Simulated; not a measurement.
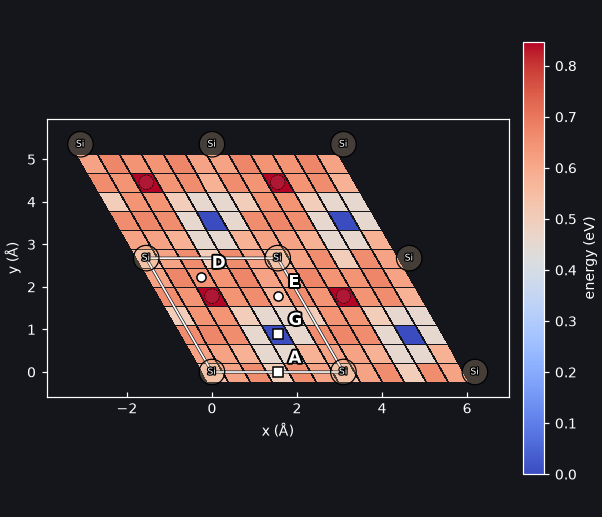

N on a SiC(001) slab cut from the P6_3mc phase, its upper half relaxed before the scan (32 atoms of substrate and one adsorbate in a 2 × 2 cell). N is moved over the surface cell; relaxed at each place: the height of the adsorbate's atoms; substrate rigid; the origin of the map has the adsorbate above Si29. Places are given modulo a cell vector. The map is drawn in real space over the plane of the surface. The grid has 6 × 6 points; 10 points were computed and 26 follow by symmetry. Places are given in fractions of the 1 × 1 surface cell. Energies are in eV, from the lowest grid point. Energies and slopes of some neighbouring points disagree (a jump in structure or state, or too coarse a mesh). The magnetic moment jumps between some neighbouring points. All numbers below come from DFT PBE, scalar-relativistic, plane waves, PAW. Settings: cutoff 420 eV, k-mesh 6×6×1, gaussian smearing 0.05 eV, spin-polarised.

Drawn: one coloured cell a grid point, labelled circles for the atoms of the top layer and small ones for the second layer, the outline of one cell of the 2 × 2 shown, lettered points.

Question: Is E the lowest point of the computed grid?

Answer: No. E lies 0.58 eV above the lowest grid point, which is at a threefold hollow, (4/6, 2/6) of the cell vectors.

Question: Rank the lettered points by energy, lowest first.

Answer: G (0.00 eV), A (0.50 eV), E (0.58 eV), D (0.64 eV).

PAW datasets: the set soft_1.

Timing: a run of the calculation behind this (33 atoms in its input) took 17 min of wall time on 4 threads of AMD EPYC 9R45 (Zen 5). Command: `dft run input.yaml --threads 4 --pin off --max-ram 12288MiB --backend cpu --events-out ev --progress --plain --runs-dir out`. The host was shared with other jobs. The program was a development build.
